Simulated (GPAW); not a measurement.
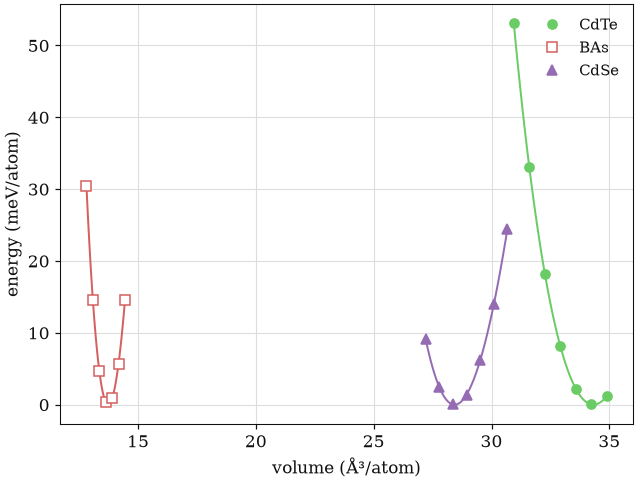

**Figure.** Energy against volume, with one curve for each compound, for BAs, CdSe and CdTe (all in space group F-43m (No. 216)).

Settings that differ: CdTe: wave cutoff 600 eV, k mesh 6×6×6; BAs: wave cutoff 800 eV, k mesh 8×8×8; CdSe: wave cutoff 600 eV, k mesh 6×6×6.

The fitted equilibrium volumes, smallest first, are BAs 13.732, CdSe 28.432, CdTe 34.327 Å³/atom. The fitted bulk moduli, smallest first, are CdTe 41.8, CdSe 51.0, BAs 138.4 GPa.

Calculation (GPAW 26.7.0): PAW DFT in plane waves, on a grid or in atomic orbitals, no spin polarisation; energies at scaled volumes of the given cell, shape and fractions fixed, counted from the fit's minimum, third-order Birch-Murnaghan fit. Level: C09-vdW.

occupations Fermi–Dirac; smearing width 0.05 eV; potentials GPAW PAW data sets (gpaw data 1.2.1).

Cost: 3 timed runs behind this (C09-vdW equation of state; inputs of 2 atoms) took 68 s to 1.7 min of wall time each, on one thread of Arm Neoverse V1. The hosts were shared, so the times are rough.
